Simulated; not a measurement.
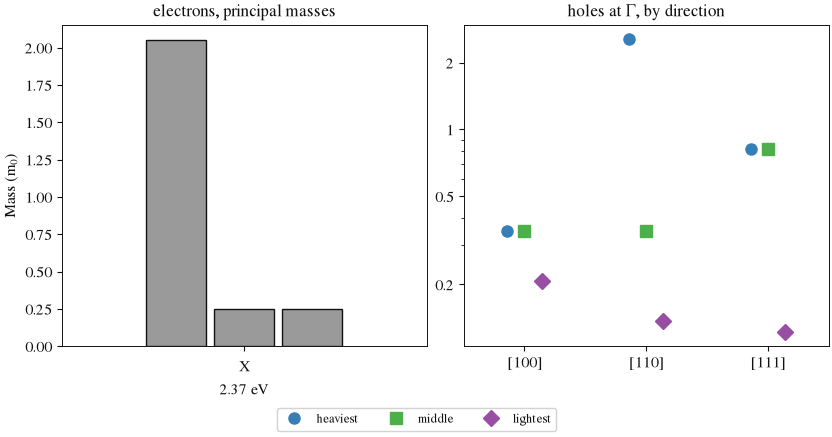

Effective masses at the band extrema of zincblende BeTe, space group F-43m, 2 atoms in the primitive cell, in a cell relaxed beforehand (cubic a = 5.657 Å), in units of the free-electron mass, from finite differences of the levels. Left, the three principal masses of each conduction valley, with its energy above the valence top; right, the masses of the bands that meet at the valence top.

r2SCAN, built-in PAW set, no spin polarisation, no spin-orbit coupling, 8×8×8 k mesh, 500 eV cutoff, fixed occupations.

> What are the masses of the lowest valley?

It lies at X, 2.37 eV above the valence top, with one mass of 2.05 and two of 0.251. Its 3 equivalent valleys give a density-of-states mass N^(2/3) (m1 m2 m3)^(1/3) = 1.05, and averaged over them a conductivity mass 3/(1/m1 + 1/m2 + 1/m3) = 0.355.

> How do the hole masses depend on direction?

Along [100] 0.348, 0.348 and 0.207; along [110] 2.55, 0.348 and 0.137; along [111] 0.82, 0.82 and 0.123.

Spin-orbit coupling is left out, which matters for Te. The PAW data sets were made with another functional. LDA, GGA and most meta-GGA functionals understate gaps. Without spin-orbit coupling the bands that meet at the top aren't the heavy and light holes of experiment. An understated gap makes light masses too light.

A run of the calculation behind this (2 atoms in its input) took 3.3 s of wall time on one thread of Intel Xeon 6975P-C (Granite Rapids), with a peak memory of 0.43 GiB. Command: `dft run input.yaml --threads 1 --pin off --max-ram 3072MiB --backend cpu --events-out ev --progress --plain --runs-dir out`. The host was shared, and the program was a development build.
